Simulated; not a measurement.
# Fermi surface of SnPt in space group P6_3/mmc

```
Sn Pt
1.0
     4.10140    0.00000    0.00000
    -2.05070    3.55192    0.00000
     0.00000    0.00000    5.44050
Sn Pt
2 2
Direct
  0.33333 0.66667 0.25000
  0.66667 0.33333 0.75000
  0.00000 0.00000 0.00000
  0.00000 0.00000 0.50000
```

All numbers here come from an electronic-structure code, DFT PBEsol, scalar-relativistic, plane waves, PAW; levels and slopes on a dense k mesh at the converged density. No spin polarisation. Mesh 30×30×20, interpolated with the band slopes. Unrelaxed database geometry.

### 1. The sheets

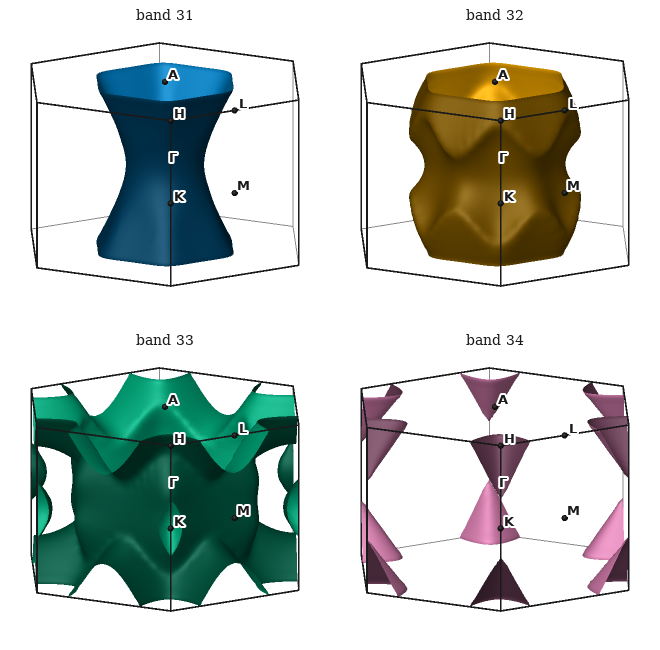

Fermi surface of this crystal. Each panel holds one band. The brighter face of a sheet looks towards empty states.

Question: Describe the Fermi surface sheet by sheet.

Answer: Four bands cross the Fermi level; this is a three-dimensional metal.

Band 31: one open hole tube parallel to Γ–A.
Band 32: one open hole tube parallel to Γ–A.
Band 33: two hole pockets centred at K (each 0.22 % of the zone) and a multiply connected open sheet, with filled and empty regions both running through the repeated zones in all directions (the band is filled at H and M and empty at Γ, A, K and L).
Band 34: two electron pockets centred at H (each 1.8 % of the zone).
A pocket cut by a face of the zone is counted once with the part on the opposite face.

Question: What does the calculation give for N(E_F) and the Drude plasma frequency?

Answer: The density of states at the Fermi level is 1.4 states/eV per primitive cell. The intraband plasma frequencies along the cartesian axes x, y and z of the cell as given are 7.8, 7.8 and 5.4 eV.

### 2. Weight on the atoms

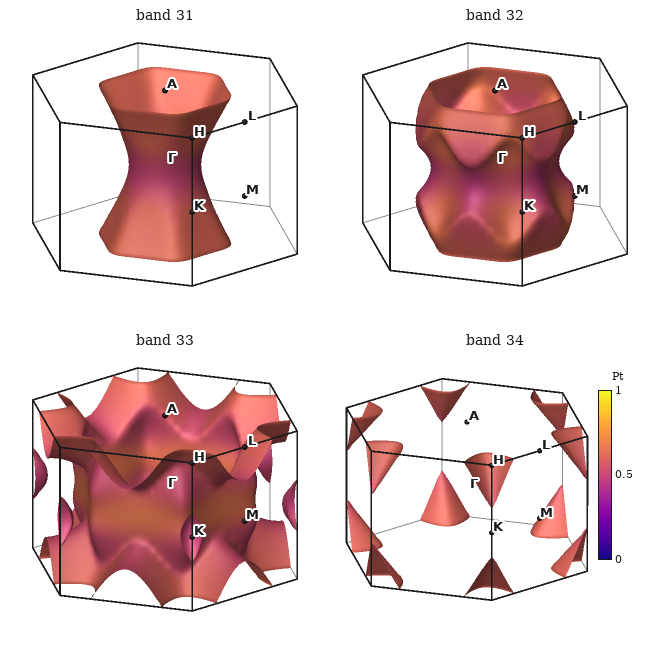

Fermi surface of this crystal, coloured by the weight of the states on Pt (Voronoi cells).

Question: On which elements do the states at the Fermi level lie?

Answer: Band 31: Pt (61 %) and Sn (39 %). Band 32: Pt (59 %) and Sn (41 %). Band 33: Pt (59 %) and Sn (41 %). Band 34: Pt (61 %) and Sn (39 %).

### 3. Cuts and bands

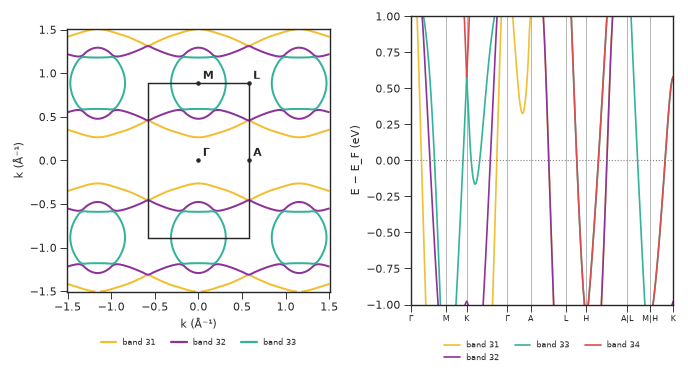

This crystal: cut through the Fermi surface in the plane through Γ, A and M, and the bands that cross the Fermi level.

Question: Give each band's level at the labelled points, in eV from the Fermi level.

Answer:
| band | Γ | A | K | H | M | L |
| --- | --- | --- | --- | --- | --- | --- |
| band 31 | above | above | below | below | below | below |
| band 32 | above | above | −0.98 | below | below | below |
| band 33 | above | above | +0.58 | below | below | above |
| band 34 | above | above | +0.58 | below | above | above |

Negative values are filled states; "above" and "below" lie outside the plotted window.

Spin-orbit coupling is left out; with Sn and Pt it can split, shift or remove sheets. Necks and pockets thinner than about two mesh steps aren't resolved, so separate pockets may in truth be joined.

The run (self-consistency and the dense mesh) took 2.3 min on 1 thread of Arm Neoverse V1, with other jobs on the host, peak memory 1.4 GiB.
